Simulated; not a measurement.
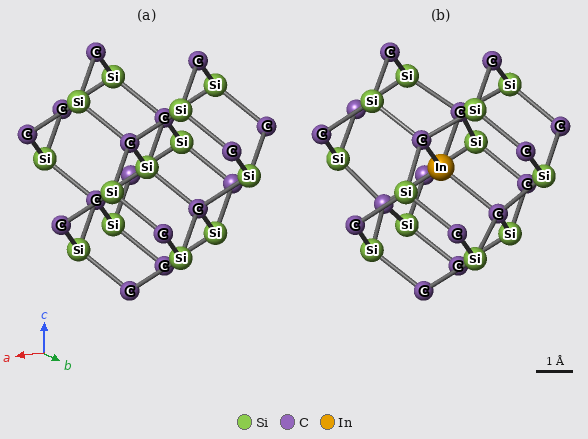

Left: perfect SiC. Right: the same region with one point defect, after relaxing the atoms in a supercell of 54 sites. A ball-and-stick model of the atoms within 3.8 Å of one point, seen from a free direction.

Level of theory: DFT, PBE, plane-wave PAW, default files, scalar-relativistic. Set-up: plane-wave cutoff 420 eV; k-point mesh 3 × 3 × 3; occupations fermi dirac; smearing width 0.01 eV; collinear spin. The axes drawn are those of the host's conventional cell.

What kind of defect was made?

A silicon atom is replaced by indium.

The charge state of the cell is 0.

How does the lattice respond?

In the host the Si atom has 4 C at 1.89 Å; the In atom ends with 4 C at 2.11 Å. Of the host's atoms, a carbon atom moves furthest from its site, by 0.23 Å. The cell's net moment is 0.78 μB. Relaxing the atoms from the host's sites lowers the energy by 2.89 eV.

Timing: the run behind this (54 atoms in its input) needed 6.6 min on one thread of Arm Neoverse V2. Command: `dft run input.yaml --threads 1 --pin off --max-ram 3072MiB --backend cpu --events-out ev --progress --plain --runs-dir out`. The machine was shared with other jobs. The program was a development build.
